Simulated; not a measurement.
**Single-point calculation, with input and output: Zr$_{12}$PO$_{23}$ (part 2 of 2)**

Continued. System: Zr$_{12}$PO$_{23}$ (defect cell, 36 atoms in the cell). Method: DFT PBE, scalar-relativistic, plane waves, PAW, spin-polarised; cutoff 420 eV, 2×2×2 k-mesh, Gaussian smearing of 0.05 eV, collinear spins. The structure derives from an entry of the Crystallography Open Database.

Output, continued
```
  k-point 0 ↑: bands = ["-35.3076", "-35.2866", "-35.2659", "-35.2250", "-35.1723", "-35.1413", "-35.1181", "-35.0964", "-35.0658", "-34.8980", "-34.8566", "-34.8210", "-13.9569", "-13.9264", "-13.9159", "-13.8915", "-13.8666", "-13.8189", "-13.8031", "-13.7818", "-13.7548", "-13.6982", "-13.6695", "-13.4664", "-13.4249", "-13.3839", "-13.3612", "-13.3516", "-13.3354", "-13.3204", "-13.2872", "-13.2604", "-13.2520", "-13.2310", "-13.2065", "-13.2037", "-13.1843", "-13.1643", "-13.1271", "-13.1099",
      "-13.1050", "-13.0935", "-13.0690", "-13.0330", "-13.0122", "-12.9594", "-12.9351", "-12.9144", "-5.7520", "-4.9929", "-4.8974", "-4.8187", "-4.7439", "-4.5720", "-4.5499", "-4.4823", "-4.3083", "-4.1915", "-4.1565", "-4.1074", "-3.8726", "-3.7874", "-3.7611", "-3.7117", "-3.6557", "-3.6509", "-3.5619", "-3.5419", "-3.3769", "-3.3123", "-3.1846", "4.0656", "6.6539", "6.9292", "6.9773", "7.0694", "7.1286", "7.1701", "7.2729", "7.3421",
      "7.7715", "7.7787", "7.8169", "7.8752", "7.9319", "8.0206", "8.0424", "8.1224", "8.1880", "8.2306", "8.3421", "8.4403", "8.6777", "8.7237", "8.8545", "8.8891", "8.9481", "9.0010", "9.0893", "9.1421", "9.1778", "9.2088", "9.3704", "9.4334", "9.5082", "9.6006", "9.8145", "9.9055", "9.9498", "10.0409", "10.1417", "10.2710", "10.3046", "10.3841", "10.4936", "10.5732", "10.6057", "10.6530", "10.6803", "10.7483",
      "10.7652", "10.8092", "10.8188", "10.8955", "10.9389", "11.0310", "11.0399", "11.0519", "11.1308", "11.2530", "11.3579", "11.3878", "11.4329", "11.5131", "11.5379", "11.6450", "11.7062", "11.7669", "11.8601", "11.9275", "11.9359", "13.1391", "13.5056", "13.8433", "16.0547", "16.1737", "16.3654", "16.5298", "16.5914", "16.7056", "16.7419", "16.7618", "16.8222", "16.9027", "16.9966", "17.0005", "17.0736", "17.1128", "17.1513", "17.2149",
      "17.2570", "17.3029", "17.3907", "17.4930", "17.5652", "17.5736", "17.7056", "17.8370", "18.4513", "18.6181", "18.6807", "18.7367", "18.8321", "18.8646", "18.9529", "19.0276", "19.0871", "19.2186", "19.3076", "19.3895", "19.5247"]
  k-point 1 ↑: bands = ["-35.3071", "-35.2866", "-35.2664", "-35.2251", "-35.1722", "-35.1413", "-35.1181", "-35.0963", "-35.0658", "-34.8980", "-34.8566", "-34.8210", "-13.9945", "-13.9684", "-13.9297", "-13.8950", "-13.8482", "-13.8259", "-13.7976", "-13.7905", "-13.7543", "-13.7502", "-13.4387", "-13.4273", "-13.4059", "-13.3713", "-13.3495", "-13.3296", "-13.3223", "-13.3026", "-13.2929", "-13.2771", "-13.2628", "-13.2527", "-13.2319", "-13.2054", "-13.1922", "-13.1722", "-13.1500", "-13.1394",
      "-13.1315", "-13.1071", "-13.0952", "-13.0443", "-13.0256", "-12.9562", "-12.9327", "-12.9126", "-5.4529", "-5.2912", "-4.8754", "-4.7820", "-4.6933", "-4.5779", "-4.5441", "-4.4615", "-4.4119", "-4.2848", "-4.2423", "-4.1874", "-3.8759", "-3.8597", "-3.7444", "-3.7226", "-3.6517", "-3.5116", "-3.4587", "-3.4392", "-3.3950", "-3.3263", "-3.1891", "4.0700", "6.5220", "6.5506", "6.9086", "7.0676", "7.3174", "7.4005", "7.5127", "7.5310",
      "7.7349", "7.7941", "7.8370", "7.9026", "7.9616", "8.0596", "8.1002", "8.1097", "8.1923", "8.2125", "8.3856", "8.4469", "8.4858", "8.5617", "8.8450", "8.8749", "8.9418", "9.0044", "9.0489", "9.1037", "9.2056", "9.2872", "9.3698", "9.3911", "9.4424", "9.6215", "9.6681", "9.7402", "9.9686", "10.0524", "10.3490", "10.3731", "10.4370", "10.4811", "10.5271", "10.5775", "10.6077", "10.6431", "10.7169", "10.7511",
      "10.7740", "10.7903", "10.8496", "10.9076", "10.9855", "11.0105", "11.0456", "11.0729", "11.1517", "11.2140", "11.2575", "11.3021", "11.3965", "11.4266", "11.4739", "11.5350", "11.6937", "11.7525", "11.7728", "11.9037", "12.0102", "13.0873", "13.4857", "13.8345", "16.1708", "16.3862", "16.3909", "16.4901", "16.5486", "16.6538", "16.7309", "16.8021", "16.8191", "16.9029", "16.9089", "16.9488", "17.0435", "17.0914", "17.1207", "17.2042",
      "17.2478", "17.3189", "17.4164", "17.5192", "17.5748", "17.6511", "17.7558", "17.8134", "18.4172", "18.5757", "18.6243", "18.6896", "18.7609", "18.8916", "18.9321", "19.0204", "19.0657", "19.3763", "19.4172", "19.4236", "19.5575"]
  k-point 2 ↑: bands = ["-35.3066", "-35.2867", "-35.2651", "-35.2231", "-35.1714", "-35.1417", "-35.1199", "-35.0956", "-35.0684", "-34.8985", "-34.8566", "-34.8213", "-13.8676", "-13.8473", "-13.8159", "-13.7902", "-13.7514", "-13.7381", "-13.7077", "-13.6950", "-13.6667", "-13.6376", "-13.5730", "-13.5628", "-13.5006", "-13.4764", "-13.4393", "-13.4130", "-13.3783", "-13.3633", "-13.3455", "-13.3191", "-13.2974", "-13.2859", "-13.2466", "-13.2373", "-13.2317", "-13.1900", "-13.1692", "-13.1430",
      "-13.1352", "-13.1161", "-13.0916", "-13.0685", "-13.0504", "-13.0313", "-12.9445", "-12.9315", "-5.1473", "-5.0343", "-4.7174", "-4.5808", "-4.4796", "-4.3966", "-4.3497", "-4.2867", "-4.2753", "-4.2006", "-4.0854", "-4.0658", "-4.0227", "-3.9887", "-3.8920", "-3.8583", "-3.8245", "-3.7968", "-3.7005", "-3.6900", "-3.6345", "-3.5313", "-3.4121", "3.9781", "7.3331", "7.4121", "7.4700", "7.5144", "7.5512", "7.5960", "7.6255", "7.6514",
      "7.6880", "7.7507", "7.7722", "7.7869", "7.8715", "7.9110", "7.9792", "8.0263", "8.2657", "8.3578", "8.3889", "8.4118", "8.4228", "8.5281", "8.5588", "8.5728", "8.6651", "8.7048", "8.7701", "8.8093", "8.9665", "9.0087", "9.1165", "9.2391", "9.2848", "9.3769", "9.7030", "9.8150", "9.9115", "10.0363", "10.0955", "10.1230", "10.2467", "10.2904", "10.3525", "10.4426", "10.4786", "10.5224", "10.5753", "10.6371",
      "10.6596", "10.7387", "10.8640", "10.9292", "11.0130", "11.0275", "11.1262", "11.1359", "11.1766", "11.2349", "11.2867", "11.4478", "11.5067", "11.5349", "11.6342", "11.6947", "11.7502", "11.8401", "11.8635", "11.9514", "12.0381", "13.1527", "13.3364", "13.8286", "16.2007", "16.3189", "16.4025", "16.5754", "16.6657", "16.6724", "16.7664", "16.8242", "16.8945", "17.0020", "17.0600", "17.0921", "17.1362", "17.1810", "17.2372", "17.3009",
      "17.4116", "17.4486", "17.4942", "17.6429", "17.7318", "17.8606", "17.8982", "18.1077", "18.4769", "18.5542", "18.6621", "18.8492", "18.8967", "18.9314", "19.0340", "19.0752", "19.3018", "19.3635", "19.4776", "19.5589", "19.7051"]
  k-point 7 ↓: bands = ["-35.2955", "-35.2858", "-35.2637", "-35.2228", "-35.1707", "-35.1372", "-35.1093", "-35.0967", "-35.0657", "-34.8708", "-34.8143", "-34.8007", "-13.8732", "-13.8299", "-13.7931", "-13.7733", "-13.7599", "-13.7092", "-13.6909", "-13.6689", "-13.6483", "-13.6176", "-13.5535", "-13.5333", "-13.5134", "-13.4981", "-13.4478", "-13.3890", "-13.3818", "-13.3612", "-13.3364", "-13.3242", "-13.2853", "-13.2766", "-13.2545", "-13.2363", "-13.2173", "-13.1970", "-13.1785", "-13.1231",
      "-13.0956", "-13.0810", "-13.0660", "-13.0445", "-13.0228", "-12.9770", "-12.9504", "-12.9203", "-5.0041", "-4.9030", "-4.6706", "-4.6389", "-4.5115", "-4.4170", "-4.3709", "-4.2793", "-4.2342", "-4.1894", "-4.1688", "-4.1010", "-4.0156", "-3.9018", "-3.8846", "-3.8391", "-3.7818", "-3.7226", "-3.6748", "-3.6504", "-3.6073", "-3.5064", "-3.4004", "4.4568", "7.2426", "7.2778", "7.3811", "7.4641", "7.4994", "7.5562", "7.6149", "7.6542",
      "7.7264", "7.7522", "7.7888", "7.8169", "7.8524", "7.9606", "8.0374", "8.1819", "8.2586", "8.3128", "8.4810", "8.5669", "8.6139", "8.6499", "8.6684", "8.7013", "8.7577", "8.8339", "8.9014", "8.9377", "8.9773", "9.1069", "9.2200", "9.3160", "9.3665", "9.4884", "9.6075", "9.7621", "9.8630", "9.9404", "9.9930", "10.0651", "10.1507", "10.1844", "10.2718", "10.3983", "10.4659", "10.5219", "10.5857", "10.6685",
      "10.7023", "10.7535", "10.7762", "10.8140", "10.8752", "11.0156", "11.0656", "11.2230", "11.2974", "11.3526", "11.3867", "11.4774", "11.5372", "11.5830", "11.6851", "11.7018", "11.7854", "11.8280", "11.9087", "12.0074", "12.1140", "13.3285", "13.5392", "14.5633", "16.2551", "16.4364", "16.4522", "16.6267", "16.7271", "16.7420", "16.8278", "16.9410", "16.9652", "17.0129", "17.0355", "17.0999", "17.1295", "17.2164", "17.2734", "17.2877",
      "17.3530", "17.4399", "17.5211", "17.6333", "17.7427", "17.8656", "17.9596", "18.1450", "18.3851", "18.7674", "18.8253", "18.8569", "19.0137", "19.0401", "19.1180", "19.2438", "19.3442", "19.3989", "19.4618", "19.6221", "19.7374"]
--- Löwdin populations: 36 sites ---
  site symbol       q [e]    m [muB]
     0     Zr     10.6686     0.0202
     1     Zr     10.7578     0.0386
     2     Zr     10.5962     0.0030
     3     Zr     10.7898     0.0426
     4     Zr     10.5719     0.0018
     5     Zr     10.5599     0.0014
     6     Zr     10.7868     0.0813
     7     Zr     10.5473     0.0009
     8     Zr     10.6001     0.0023
     9     Zr     10.5649     0.0068
    10     Zr     10.5763     0.0200
    11     Zr     10.5675     0.0005
    12      P      5.1225     0.4395
    13      O      6.6546     0.0010
    14      O      6.6540     0.0017
    15      O      6.6715     0.0020
    16      O      6.6468     0.0059
    17      O      6.6648     0.0054
    18      O      6.6657     0.0040
    19      O      6.6827     0.0008
    20      O      6.6310    -0.0007
    21      O      6.6519     0.0011
    22      O      6.6558     0.0108
    23      O      6.6680     0.0033
    24      O      6.6886    -0.0001
    25      O      6.6673     0.0008
    26      O      6.6333    -0.0010
    27      O      6.6280     0.0018
    28      O      6.6601     0.0013
    29      O      6.6685     0.0440
    30      O      6.6650     0.1936
    31      O      6.6472     0.0010
    32      O      6.6619     0.0014
    33      O      6.6450     0.0028
    34      O      6.6313     0.0061
    35      O      6.6280     0.0343
  spilling = 0.004248 (of n_electrons = 287.000000)
--- Bader charges: 36 sites ---
  site symbol  charge [e]  shift [e]    m [muB]
     0     Zr      2.5048     0.0006     0.0174
     1     Zr      2.4485     0.0002     0.0337
     2     Zr      2.5953     0.0006     0.0023
     3     Zr      2.4097     0.0003     0.0384
     4     Zr      2.6048     0.0006     0.0024
     5     Zr      2.6196     0.0003     0.0011
     6     Zr      2.4271     0.0001     0.0785
     7     Zr      2.6197     0.0002     0.0008
     8     Zr      2.5927     0.0007     0.0017
     9     Zr      2.5981     0.0004     0.0051
    10     Zr      2.5964     0.0002     0.0187
    11     Zr      2.6192     0.0000     0.0002
    12      P     -0.8642     0.0016     0.4706
    13      O     -1.2987     0.0003     0.0017
    14      O     -1.2969     0.0002     0.0022
    15      O     -1.3188     0.0001     0.0036
    16      O     -1.2947     0.0000     0.0059
    17      O     -1.2969     0.0003     0.0049
    18      O     -1.3002     0.0002     0.0032
    19      O     -1.3233     0.0000     0.0010
    20      O     -1.2900     0.0004    -0.0002
    21      O     -1.3022     0.0003     0.0016
    22      O     -1.2921     0.0001     0.0130
    23      O     -1.2939     0.0001     0.0042
    24      O     -1.3179     0.0001     0.0003
    25      O     -1.3016     0.0000     0.0007
    26      O     -1.2730     0.0006    -0.0002
    27      O     -1.2522     0.0006     0.0028
    28      O     -1.3127     0.0001     0.0016
    29      O     -1.2982     0.0002     0.0554
    30      O     -1.2321     0.0005     0.1878
    31      O     -1.2790     0.0003     0.0011
    32      O     -1.3169     0.0000     0.0017
    33      O     -1.2937     0.0001     0.0031
    34      O     -1.2878     0.0005     0.0056
    35      O     -1.2987     0.0002     0.0285
  estimated error of the sums over rays = 6.6e-4 e
```

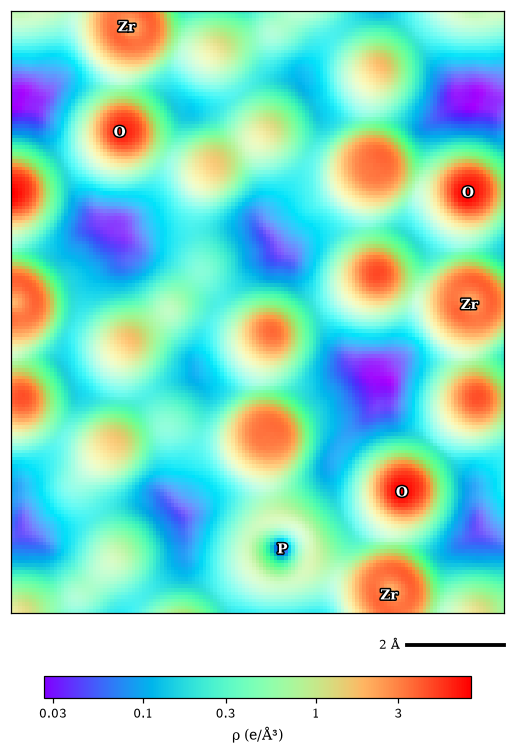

*Valence charge density (pseudo) on the (11̄0) plane of the calculation cell.*

Zr–P (2.39 Å): ρ at the midpoint is about 0.6 e/Å³. Zr–O (2.14 Å): ρ at the midpoint is about 0.61 e/Å³. Zr–O (2.19 Å): ρ at the midpoint is about 0.54 e/Å³. Away from the nuclei the density in this plane falls to 0.03 e/Å³ at its lowest. The fields are those of the smooth PAW valence density.

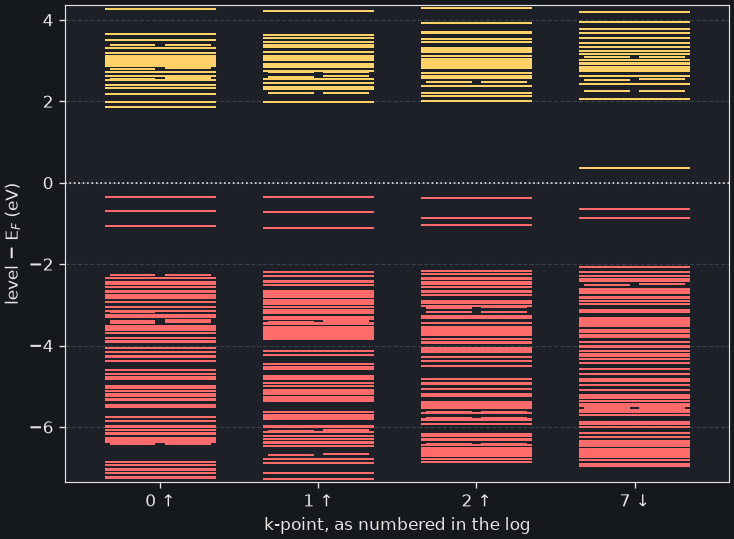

*Kohn–Sham levels near the Fermi level (dotted) at the few k-points that the log prints; levels within 0.02 eV of each other stand side by side.*

Among these points the highest filled and lowest empty levels are 0.72 eV apart; the gap on the full mesh, 0.53 eV, has an edge at a point that isn't printed.

Summary

| quantity | value |
| --- | --- |
| outcome | converged |
| electrons treated | 287 |
| free energy | −64066.5023 eV |
| Fermi energy | 14.195 eV |
| gap on the k-point mesh | 0.53 eV |
| net moment of the cell | 1.00 μB |
| integrated absolute moment | 1.08 μB |
| largest force (length of the vector) | 0.024 eV/Å |
| wall time | 3.3 min (CPU time 13 min) |
| peak memory | 2.2 GiB |

Hardware used: 4 threads of Arm Neoverse N1. The host was shared, and the program was a development build.
